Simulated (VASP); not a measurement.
**A series of single points on Cu2O**

System: Cu2O (6 atoms in the cell).
Method: DFT, PBE, plane waves, PAW (VASP 6.6.1).

The 5 runs differ only in the geometry, by a strain of the cell at fixed fractional positions. Against run 3, the strain is εzz = η. The structure derives from a Materials Project entry. The geometry comes from this level: r2SCAN (a point of a series of strains).

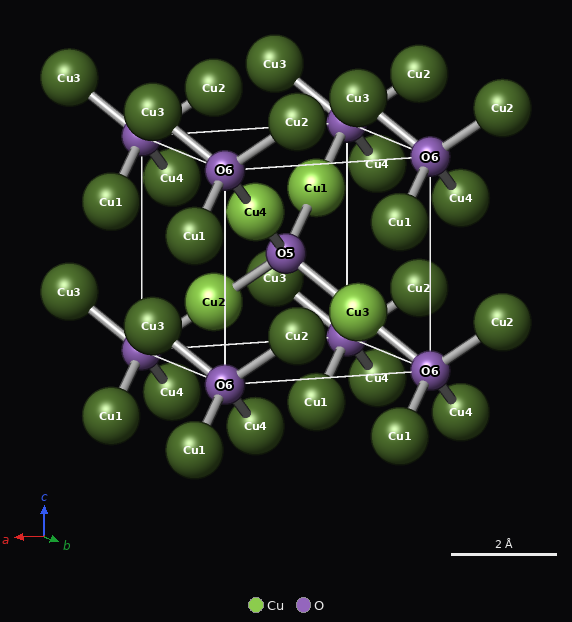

Figure 1. The structure of run 3 (ball-and-stick view of the cell of the calculation, seen at an oblique angle; neighbours outside the cell are drawn fainter; atoms are numbered from 1 in the order of the input). An atom can appear more than once, as a periodic image.

**INCAR of run 3**
```
ENCUT = 520.000000
SIGMA = 0.020000
EDIFF = 1.00e-07
GGA = PE
PREC = Accurate
IBRION = -1
ISIF = 2
ISMEAR = -1
NBANDS = 37
NELM = 120
NSW = 0
LASPH = .TRUE.
LCHARG = .FALSE.
LWAVE = .FALSE.
LREAL = .FALSE.
```

**KPOINTS of run 3**
```
KPOINTS created by Atomic Simulation Environment
0
Gamma
6 6 6
0 0 0
```

**KPOINTS_OPT of run 3**
```
special points
4
Reciprocal
0.0000000000 0.0000000000 0.0000000000 1
0.0000000000 0.5000000000 0.0000000000 1
0.5000000000 0.5000000000 0.0000000000 1
0.5000000000 0.5000000000 0.5000000000 1
```

**POSCAR of run 3**
```
Cu O
 1.0000000000000000
     4.2460802981999999    0.0000000000000000    0.0000000000000000
     0.0000000000000000    4.2460802981999999    0.0000000000000000
     0.0000000000000000    0.0000000000000000    4.1611586921999999
 Cu  O
   4   2
Cartesian
  1.0615200745500000  1.0615200745500000  3.1208690191499997
  3.1845602236500001  1.0615200745500000  1.0402896730500000
  1.0615200745500000  3.1845602236500001  1.0402896730500000
  3.1845602236500001  3.1845602236500001  3.1208690191499997
  2.1230401490999999  2.1230401490999999  2.0805793460999999
  0.0000000000000000  0.0000000000000000  0.0000000000000000
```

Command:
```bash
mpirun -np 1 vasp_std
```

Run 4 differs from it as follows:
```diff
-     4.2460802981999999    0.0000000000000000    0.0000000000000000
-     0.0000000000000000    4.2460802981999999    0.0000000000000000
-     0.0000000000000000    0.0000000000000000    4.1611586921999999
+     4.2460802981756025   -0.0000000000000000    0.0000000000000000
+    -0.0000000000000000    4.2460802981756025   -0.0000000000000000
+    -0.0000000000000000   -0.0000000000000000    4.2460802981756025
-  1.0615200745500000  1.0615200745500000  3.1208690191499997
-  3.1845602236500001  1.0615200745500000  1.0402896730500000
-  1.0615200745500000  3.1845602236500001  1.0402896730500000
-  3.1845602236500001  3.1845602236500001  3.1208690191499997
-  2.1230401490999999  2.1230401490999999  2.0805793460999999
-  0.0000000000000000  0.0000000000000000  0.0000000000000000
+  1.0615200745439006  1.0615200745439006  3.1845602236317019
+  3.1845602236317019  1.0615200745439006  1.0615200745439006
+  1.0615200745439006  3.1845602236317019  1.0615200745439006
+  3.1845602236317019  3.1845602236317019  3.1845602236317019
+  2.1230401490878013  2.1230401490878013  2.1230401490878013
+ -0.0000000000000000  0.0000000000000000  0.0000000000000000
```

**Results, with one run withheld**

| run | strain parameter η (%) | free energy per atom, from the lowest run given (meV) | pressure (GPa) |
| --- | --- | --- | --- |
| 1 | −2.0408 | 35.90 | 11.32 |
| 2 | −1.0204 | 27.23 | 9.72 |
| 3 | 0.0000 | 19.84 | 8.19 |
| 4 | 2.0408 | ? | ? |
| 5 | 6.1224 | 0.00 | 0.40 |

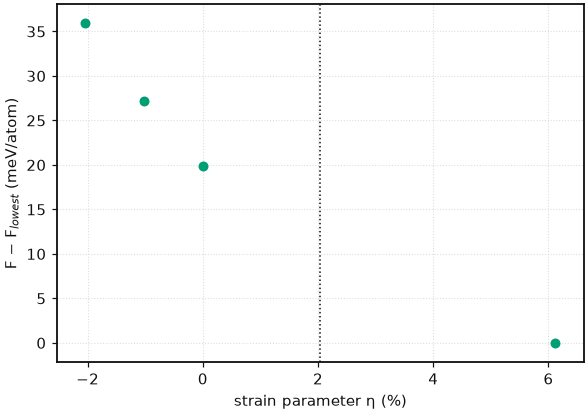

Figure 2. Free energy per atom of the runs given; the dotted line marks run 4.

What should run 4 give?

A quadratic polynomial in the coordinate, fitted to the 4 runs given, misses them by at most 0.03 meV per atom. With x = η − 0.7653, it reads F = 15.016 − 5.8442 x + 0.56772 x² (meV per atom). At run 4 it gives 8.49 meV per atom, and the run itself gives 8.73. The fit has its minimum at η = 5.9124 %.

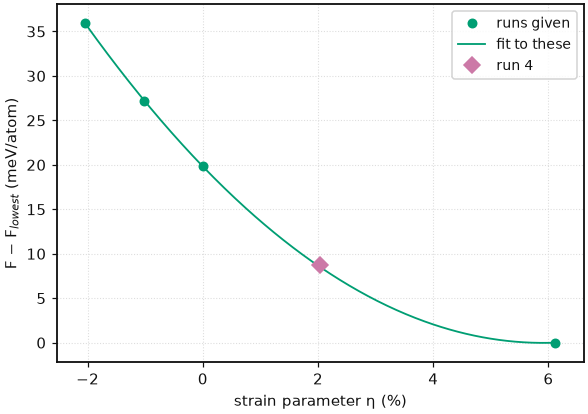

Figure 3. The fit and the withheld run.

**OSZICAR and lines of OUTCAR (run 4)**
```
N       E                     dE             d eps       ncg     rms          rms(c)
DAV:   1     0.538670618130E+03    0.53867E+03   -0.25240E+04  1496   0.240E+03
DAV:   2     0.580374715618E+02   -0.48063E+03   -0.45664E+03  1490   0.451E+02
DAV:   3    -0.282775864615E+02   -0.86315E+02   -0.82240E+02  1829   0.213E+02
DAV:   4    -0.333268048981E+02   -0.50492E+01   -0.49839E+01  2134   0.584E+01
DAV:   5    -0.333794639959E+02   -0.52659E-01   -0.52642E-01  1941   0.713E+00    0.186E+01
DAV:   6    -0.303686899313E+02    0.30108E+01   -0.51895E+01  1958   0.134E+02    0.123E+01
DAV:   7    -0.271786543209E+02    0.31900E+01   -0.13576E+01  1915   0.863E+01    0.313E+00
[...]
DAV:   1     0.418124909647E+04   -0.30027E+04      296
DAV:   2     0.232556659236E+04   -0.18557E+04      304
DAV:   3     0.201138290261E+04   -0.31418E+03      361
DAV:   4     0.198959072502E+04   -0.21792E+02      419
DAV:   5     0.198931902549E+04   -0.27170E+00      379
DAV:   6     0.198931282131E+04   -0.62042E-02      411
DAV:   7     0.198931274705E+04   -0.74257E-04      379
DAV:   8     0.198931274345E+04   -0.36062E-05      371
DAV:   9     0.198931274325E+04   -0.19547E-06      270
DAV:  10     0.198931274324E+04   -0.94785E-08      193
[... from OUTCAR:]
   NELECT =      56.0000    total number of electrons
 E-fermi :   5.1787
  free  energy   TOTEN  =       -27.2307508315 eV
  energy  without entropy=      -27.2307508230  energy(sigma->0) =      -27.23075083
```

Cost: 5 timed runs behind this (PBE single point; inputs of 6 atoms) took 48 s to 1.9 min of wall time each (median 90 s), on one MPI rank of Intel Xeon Platinum 8488C. The hosts were shared with other jobs.
